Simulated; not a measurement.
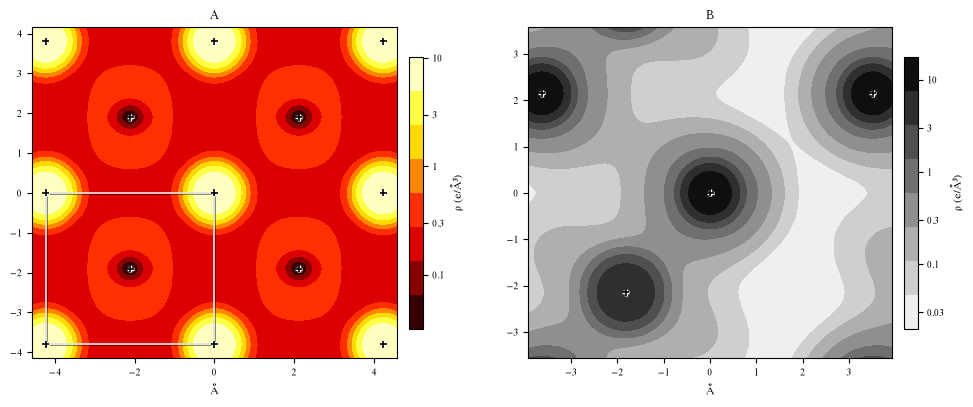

The valence electron density of 2 systems, each on a plane through atoms (crosses mark nuclei in the plane).

These are results of Kohn-Sham DFT of a periodic cell, r2SCANh, built-in PAW, not measurements.

System 1: NbTe₂, the (110) plane of the conventional cell. Space group P-3m1; a structure from a database of computed crystals, not necessarily the ambient phase.

```xyz
3
Lattice="3.7205 0.0000 0.0000 -1.8602 3.2220 0.0000 0.0000 0.0000 7.1483" Properties=species:S:1:pos:R:3 pbc="T T T"
Te    0.0000    2.1480    1.8183
Te    1.8603    1.0740    5.3300
Nb    0.0000    0.0000    0.0000
```

System 2: TiSi, the (100) plane of the conventional cell. Space group Cmmm; a structure from a database of computed crystals, not necessarily the ambient phase; computed pressure about −2 GPa in this cell.

Match each panel to its system.

Answer. Panel A is system 2, TiSi: the plane holds Ti and Si. Ti–Si (2.85 Å): ρ at the midpoint is about 0.23 e/Å³. Panel B is system 1, NbTe₂: the plane holds Te and Nb. Nb–Te (2.81 Å): ρ is about 0.38 e/Å³ halfway.

Cost: of two timed runs behind this (r2SCANh single point; inputs of 2 to 3 atoms), the shorter took 16 s of wall time and the longer 62 s, on 2 threads of Arm Neoverse V1. The hosts were shared, so the times are rough. The program was a development build.
